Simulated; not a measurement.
System: La₂O₃, space group P6/mmm (No. 191).

Input of the run:
```
crystal:
  lattice:
    - [6.3711108068, 0.0, 0.0]
    - [-3.1855554034, 5.517543809, 0.0]
    - [0.0, 0.0, 3.2869865305]
  atoms:
    - { symbol: La, position: [0.3333333333, 0.6666666667, 0.4999811604] }
    - { symbol: La, position: [0.6666666667, 0.3333333333, 0.5000188396] }
    - { symbol: O, position: [0.5000279784, 0.5000279784, 0.0] }
    - { symbol: O, position: [0.4999720216, 0.0, 0.0] }
    - { symbol: O, position: [0.0, 0.4999720216, 0.0] }
basis:
  ecutwfc: 420
  ecutrho_ratio: 4
kpoints:
  mp_grid: { grid: [6, 6, 8] }
hamiltonian:
  xc: pbe
scf:
  occupations: { method: gaussian, width: 0.05 }
output:
  forces: true
  stress: true
  eigenvalues: true
elastic:
  mode: relaxed_ion
  stencil: two_point
```

Launched with:
```bash
dft run input.yaml --threads 4 --pin off --max-ram 8192MiB --backend cpu --events-out ev --progress --plain --runs-dir out
```

Method: plane-wave density functional theory, PAW datasets, Gaussian smearing 0.05 eV: elastic constants from the stress of strained cells with relaxed atoms, Voigt order in the Cartesian frame of the cell vectors, engineering shear strains. Level: PBE, no spin polarisation.

- PAW set: soft_2
- wave cutoff: 420 eV
- k mesh: 6×6×8
- symmetry use: detected

What does the calculation give for the Young's modulus as a surface whose radius and colour give its value in each direction?

Over all directions E runs from 47 to 248 GPa, a ratio of 5.2, a strong anisotropy. E is 62 GPa along x, 62 GPa along y and 248 GPa along z, and 47 GPa along the body diagonal x + y + z. The Hill averages are K = 88 GPa and G = 26 GPa, Poisson's ratio 0.36; K/G = 3.36.

Stiffness matrix C (GPa), Voigt order:
```tsv
	xx	yy	zz	yz	xz	xy
xx	110.2	71.7	48.4	0.0	0.0	0.0
yy	71.7	110.2	48.4	0.0	0.0	0.0
zz	48.4	48.4	273.5	0.0	0.0	0.0
yz	0.0	0.0	0.0	15.9	0.0	0.0
xz	0.0	0.0	0.0	0.0	15.9	0.0
xy	0.0	0.0	0.0	0.0	0.0	19.3
```

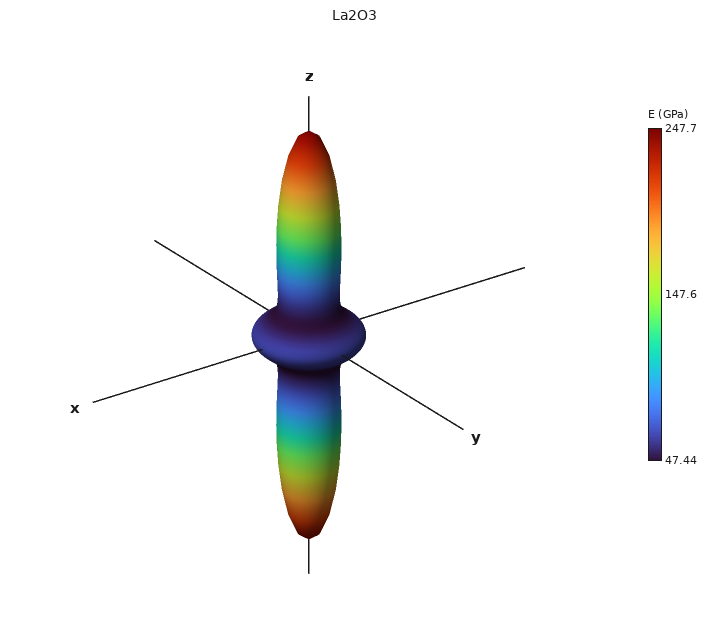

Caveats: the potential is rough where the density is thin (voids or gaps).

The PBE elastic-constant run behind this (5 atoms in its input) took 2.2 min of wall time on 4 threads of AMD EPYC 7R13 (Zen 3), with a peak memory of 0.62 GiB. The host was shared, so the time is rough. The program was a development build.
